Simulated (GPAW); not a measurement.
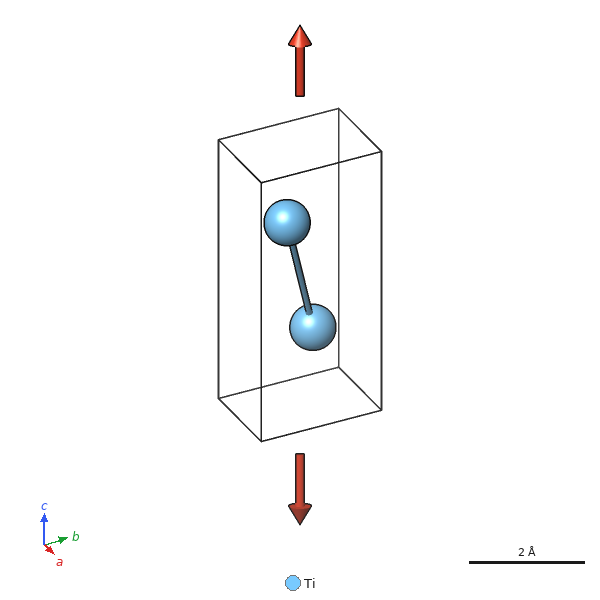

Ti, hexagonal close-packed (Mg type), space group P6₃/mmc (No. 194). The run's cell of 2 atoms is drawn unstrained, with atoms on its boundary repeated; the arrows mark the Cartesian direction z (along c), along which it is stretched or compressed while the other dimensions are held. The atoms keep their fractional positions. The cell is a structure as deposited in the Crystallography Open Database.

Alike in all runs: GPAW 26.7.0; functional PBEsol; potentials PAW data sets generated in the run's folder for this functional; cutoff 600 eV; k mesh 10 × 10 × 6 on the run's cell of 2 atoms; occupations fermi-dirac, width 0.05 eV; no spin polarisation; no spin-orbit coupling. Stress is positive in compression, averaged over the directions named.

| strain (%) | ΔE (meV/atom) | stress along z (GPa) | stress across, x/y (GPa) |
| --- | --- | --- | --- |
| −4 | -10.3 | 0.80 | -3.03 |
| −2 | -9.1 | -3.22 | -4.55 |
| −1 | -5.4 | -4.93 | -5.28 |
| 0 | 0.0 | -6.54 | -5.99 |
| +1 | ? | ? | ? |
| +2 | 16.1 | -9.74 | -7.22 |
| +4 | 38.8 | -12.50 | -8.35 |

> Fit the stress along the strain with a parabola, read off its slope at zero strain, and fill in the missing row.

The slope at zero strain is -166 GPa per unit strain, so the clamped-ion stiffness of this cell along z (C33 in these Cartesian axes) is about 170 GPa. The fit puts the stress at +1 % at -8.23 GPa. The run gave -8.16 GPa along, -6.63 GPa across and ΔE = 7.1 meV/atom.

> At which strain does the stress along the strained direction vanish?

Near −3.6 %: the cell as given is stretched along it at this level of theory (-6.5 GPa), so the energy is least there and not at zero.

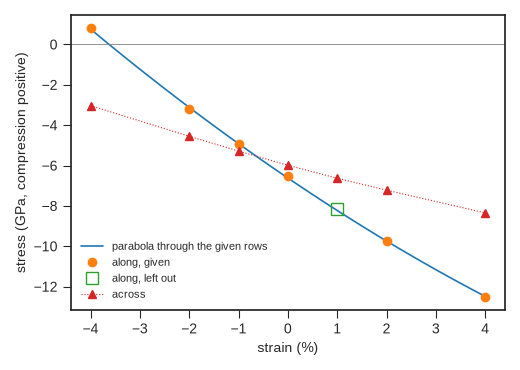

Stress against strain.

Caveat: the density grid can change from cell to cell, which puts small steps into energies and stress; the slope belongs to a cell under 7 GPa of tension, not to the crystal at rest.

Cost: 7 timed runs behind this (PBEsol single point; inputs of 2 atoms) needed 41 to 46 s of wall time each (median 43 s), on one thread of Arm Neoverse V1. The hosts were shared with other jobs.
